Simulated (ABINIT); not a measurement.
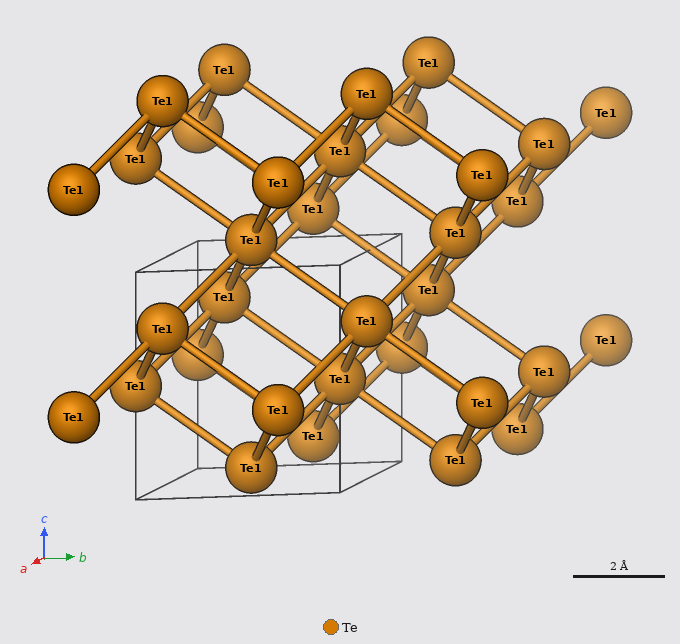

Figure 1. The input geometry (ball-and-stick view of the cell 3 times as large as that of the calculation, set on its symmetry axes, repeated 2 × 2 × 2, seen slightly off an axis; atoms are numbered from 1 in the order of the input). An atom can appear more than once, as a periodic image.

**Positron calculation of Te (part 1 of 2)**

- system: Te (R-3m, 1 atom in the cell)
- method: Kohn-Sham DFT of a periodic cell, LDA, JTH PAW LDA v2.0, no spin polarisation (ABINIT 10.8.3)

The structure derives from a Materials Project entry.

Output
```
.Version 10.8.3 of ABINIT
 DATASET    1 : space group R-3 m (#166); Bravais hR (rhombohedral)
================================================================================
 Values of the parameters that define the memory need for DATASET  1.
     intxc =       0    ionmov =       0      iscf =      17    lmnmax =       8
     lnmax =       4     mgfft =      18  mpssoang =       2    mqgrid =    3001
     natom =       1  nloc_mem =       2    nspden =       1   nspinor =       1
    nsppol =       1      nsym =      12    n1xccc =       1    ntypat =       1
    occopt =       3   xclevel =       1
       mpw =         380          nfft =        5832          nkpt =          32
 PAW method is used; the additional fine FFT grid is defined by:
   mgfftf=        27    nfftf =     19683
================================================================================
================================================================================

 DATASET    2 : space group R-3 m (#166); Bravais hR (rhombohedral)
================================================================================
 Values of the parameters that define the memory need for DATASET  2.
     intxc =       0    ionmov =       0      iscf =      17    lmnmax =       8
     lnmax =       4     mgfft =      18  mpssoang =       2    mqgrid =    3001
     natom =       1  nloc_mem =       2    nspden =       1   nspinor =       1
    nsppol =       1      nsym =      12    n1xccc =       1    ntypat =       1
    occopt =       2   xclevel =       1
       mpw =         192          nfft =        5832          nkpt =           1
 PAW method is used; the additional fine FFT grid is defined by:
   mgfftf=        27    nfftf =     19683
================================================================================
================================================================================

--------------------------------------------------------------------------------
------------- Echo of variables that govern the present computation ------------
--------------------------------------------------------------------------------
 -outvars: echo values of preprocessed input variables --------
            acell      1.8897261259E+00  1.8897261259E+00  1.8897261259E+00 Bohr
              amu      1.27600000E+02
             ecut      1.10000000E+01 Hartree
           getden1          0
           getden2          1
              ixc           7
      ixcpositron1          1
      ixcpositron2         11
           jdtset        1    2
           kptopt1          1
           kptopt2          0
         kptrlatt        6    0    0      0    6    0      0    0    6
          kptrlen1     3.57633369E+01
          kptrlen2     3.00000000E+01
            natom           1
            nband1          7
            nband2          1
           ndtset           2
            ngfft          18      18      18
          ngfftdg          27      27      27
             nkpt1         32
             nkpt2          1
            nline1          4
            nline2         10
           nnsclo1          0
           nnsclo2          2
            nstep          80
             nsym          12
           ntypat           1
           occopt1          3
           occopt2          2
        optforces1          2
        optforces2          0
        optstress1          1
        optstress2          0
        pawecutdg      2.20000000E+01 Hartree
         positron1          0
         positron2          1
           prtden1          1
           prtden2          0
        prtebands           0
           prteig           0
            prtwf           0
            rprim      2.3059043427E+00  1.3313144930E+00  1.6909537039E+00
                      -2.3059043427E+00  1.3313144930E+00  1.6909537039E+00
                       0.0000000000E+00 -2.6626289860E+00  1.6909537039E+00
           shiftk1     0.00000000E+00  0.00000000E+00  0.00000000E+00
           shiftk2     5.00000000E-01  5.00000000E-01  5.00000000E-01
          spgroup         166
           toldfe1     0.00000000E+00 Hartree
           toldfe2     1.00000000E-07 Hartree
           tolvrs1     1.00000000E-10
           tolvrs2     0.00000000E+00
           tsmear1     1.83746611E-03 Hartree
           tsmear2     1.00000000E-02 Hartree
            typat      1
           useylm           1
           xangst      0.0000000000E+00  0.0000000000E+00  2.5364305558E+00
            xcart      0.0000000000E+00  0.0000000000E+00  4.7931590879E+00
             xred      5.0000000000E-01  5.0000000000E-01  5.0000000000E-01
            znucl       52.00000

================================================================================

 chkinp: Checking input parameters for consistency, jdtset=   1.

 chkinp: Checking input parameters for consistency, jdtset=   2.

================================================================================
== DATASET  1 ==================================================================

--- !DatasetInfo
iteration_state: {dtset: 1, }
dimensions: {natom: 1, nkpt: 32, mband: 7, nsppol: 1, nspinor: 1, nspden: 1, mpw: 380, }
cutoff_energies: {ecut:  11.0, pawecutdg:  22.0, }
electrons: {nelect:   6.00000000E+00, charge:   0.00000000E+00, occopt:   3.00000000E+00, tsmear:   1.83746611E-03, }
meta: {optdriver: 0, ionmov: 0, optcell: 0, iscf: 17, paral_kgb: 0, }
...

 Exchange-correlation functional for the present dataset will be:
  LDA: Perdew-Wang 92 LSD fit to Ceperley-Alder data - ixc=7
  J.P.Perdew and Y.Wang, PRB 45, 13244 (1992)

 Real(R)+Recip(G) space primitive vectors, cartesian coordinates (Bohr,Bohr^-1):
 R(1)=  4.3575277  2.5158198  3.1954394  G(1)=  0.1147440  0.0662475  0.1043153
 R(2)= -4.3575277  2.5158198  3.1954394  G(2)= -0.1147440  0.0662475  0.1043153
 R(3)=  0.0000000 -5.0316396  3.1954394  G(3)=  0.0000000 -0.1324949  0.1043153
 Unit cell volume ucvol=  2.1018490E+02 bohr^3
 Angles (23,13,12)=  9.39507615E+01  9.39507615E+01  9.39507615E+01 degrees

 Coarse grid specifications (used for wave-functions):

 getcut: wavevector=  0.0000  0.0000  0.0000  ngfft=  18  18  18
         ecut(hartree)=     11.000   => boxcut(ratio)=   2.02657

 Fine grid specifications (used for densities):

 getcut: wavevector=  0.0000  0.0000  0.0000  ngfft=  27  27  27
         ecut(hartree)=     22.000   => boxcut(ratio)=   2.06605

--- Pseudopotential description ------------------------------------------------
- pspini: atom type   1  psp file is ./Te.LDA_PW-JTH.xml
 Pseudopotential format is: paw10
 basis_size (lnmax)=  4 (lmn_size=  8), orbitals=   0   0   1   1
 Spheres core radius: rc_sph= 2.31107438
 Shapefunction is SIN type: shapef(r)=[sin(pi*r/rshp)/(pi*r/rshp)]**2
 Radius for shape functions =  2.10488624
 Compensation charge density is not taken into account in XC energy/potential

   6.54262342E+02                                ecore*ucvol(ha*bohr**3)
--------------------------------------------------------------------------------

================================================================================

--- !BeginCycle
iteration_state: {dtset: 1, }
solver: {iscf: 17, nstep: 80, nline: 4, wfoptalg: 10, }
tolerances: {tolvrs: 1.00E-10, }
...

     iter   Etot(hartree)      deltaE(h)  residm     nres2
 ETOT  1  -8.3866463398066    -8.387E+00 1.087E-01 7.083E-02
 ETOT  2  -8.4243931119775    -3.775E-02 1.629E-03 5.391E-03
 ETOT  3  -8.4243399207790     5.319E-05 1.530E-03 9.054E-04
 ETOT  4  -8.4243372419932     2.679E-06 7.447E-04 1.039E-05
 ETOT  5  -8.4243367391317     5.029E-07 6.324E-04 1.376E-06
 ETOT  6  -8.4243367489246    -9.793E-09 3.843E-04 3.424E-08
 ETOT  7  -8.4243367471463     1.778E-09 2.605E-04 2.786E-09
 ETOT  8  -8.4243367471268     1.952E-11 1.535E-04 3.465E-11

 At SCF step    8       nres2   =  3.46E-11 < tolvrs=  1.00E-10 =>converged.

 Cartesian components of stress tensor (hartree/bohr^3)
  sigma(1 1)=  7.39801026E-05  sigma(3 2)=  0.00000000E+00
  sigma(2 2)=  7.39801022E-05  sigma(3 1)=  0.00000000E+00
  sigma(3 3)=  2.81559199E-05  sigma(2 1)=  0.00000000E+00

--- !ResultsGS
iteration_state: {dtset: 1, }
comment   : Summary of ground state results
lattice_vectors:
- [  4.3575277,   2.5158198,   3.1954394, ]
- [ -4.3575277,   2.5158198,   3.1954394, ]
- [  0.0000000,  -5.0316396,   3.1954394, ]
lattice_lengths: [   5.96056,    5.96056,    5.96056, ]
lattice_angles: [ 93.951,  93.951,  93.951, ] # degrees, (23, 13, 12)
lattice_volume:   2.1018490E+02
convergence: {deltae:  1.952E-11, res2:  3.465E-11, residm:  1.535E-04, diffor: null, }
etotal    :  -8.42433675E+00
entropy   :   0.00000000E+00
fermie    :  -2.68875134E-01
cartesian_stress_tensor: # hartree/bohr^3
- [  7.39801026E-05,   0.00000000E+00,   0.00000000E+00, ]
- [  0.00000000E+00,   7.39801022E-05,   0.00000000E+00, ]
- [  0.00000000E+00,   0.00000000E+00,   2.81559199E-05, ]
pressure_GPa:  -1.7272E+00
xred      :
- [  5.0000E-01,   5.0000E-01,   5.0000E-01, Te]
cartesian_forces: # hartree/bohr
- [ -0.00000000E+00,  -0.00000000E+00,  -0.00000000E+00, ]
force_length_stats: {min:   0.00000000E+00, max:   0.00000000E+00, mean:   0.00000000E+00, }
...

 Integrated electronic density in atomic spheres:
 ------------------------------------------------
 Atom  Sphere_radius  Integrated_density
    1        2.31107          3.03951161

================================================================================

 ----iterations are completed or convergence reached----

 Mean square residual over all n,k,spin=   18.348E-07; max=  15.348E-05
 reduced coordinates (array xred) for    1 atoms
       0.500000000000      0.500000000000      0.500000000000
 rms dE/dt=  0.0000E+00; max dE/dt=  0.0000E+00; dE/dt below (all hartree)
    1       0.000000000000      0.000000000000      0.000000000000

 cartesian coordinates (angstrom) at end:
    1      0.00000000000000     0.00000000000000     2.53643055585000

 cartesian forces (hartree/bohr) at end:
    1     -0.00000000000000    -0.00000000000000    -0.00000000000000
 frms,max,avg= 0.0000000E+00 0.0000000E+00   0.000E+00  0.000E+00  0.000E+00 h/b
```

Launch command: `abinit run.abi > log 2>&1`.
